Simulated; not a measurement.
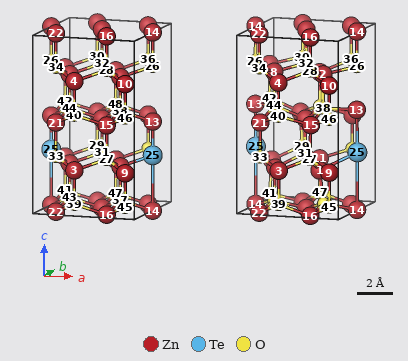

Two geometries of a defect cell of composition Zn₂₄TeO₂₃, drawn at one scale. One is the start of a relaxation, the other its converged end. The picture is a ball-and-stick view of the cell of the calculation, reduced to other axes (origin shifted), seen slightly off an axis. Lengths and directions refer to the drawn axes.

The calculation used DFT, PBE, plane-wave PAW, default files, scalar-relativistic. Set-up: plane-wave cutoff 420 eV; k-point mesh 3 × 2 × 2; occupations fermi dirac; smearing width 0.01 eV; no spin polarisation; atoms relaxed in a fixed cell; force threshold 0.03 eV/Å; at most 40 steps.

Which one is relaxed?

Answer. The right one is the relaxed one. The atom that moves furthest is a Zn atom (0.68 Å along +c). Largest moves by element: Zn 0.68 Å, O 0.21 Å, Te 0.18 Å. The cell stays as it was. Near-neighbour distances that change, for instance: Te–Zn 1.973 → 2.493 Å, Te–Zn 1.979 → 2.459 Å, Te–Zn 1.979 → 2.438 Å, Te–Zn 3.233 → 3.351 Å. Bond angles that change, for instance: Zn–O–Zn 110.4° → 91.5°, Te–Zn–O 110.4° → 92.7°, Te–Zn–O 108.6° → 92.2°. The energy falls by 8.861 eV per cell of the calculation in 6 accepted moves (7 points after the start). Largest force component: 13 eV/Å at the start, 0.02 eV/Å at the end. 1 step only repeated the SCF at the same geometry.

Limits of the set-up: the periodic images lie only 6.5 Å apart, so the values are limited by the cell's size.

A run of the calculation behind this (48 atoms in its input) took 6.1 min (wall time) on 4 threads of Arm Neoverse V1, with a peak memory of 3.9 GiB. Launch command: `dft run input.yaml --threads 4 --pin off --max-ram 8192MiB --backend cpu --events-out ev --progress --plain --runs-dir out`. The host was shared, and the program was a development build.
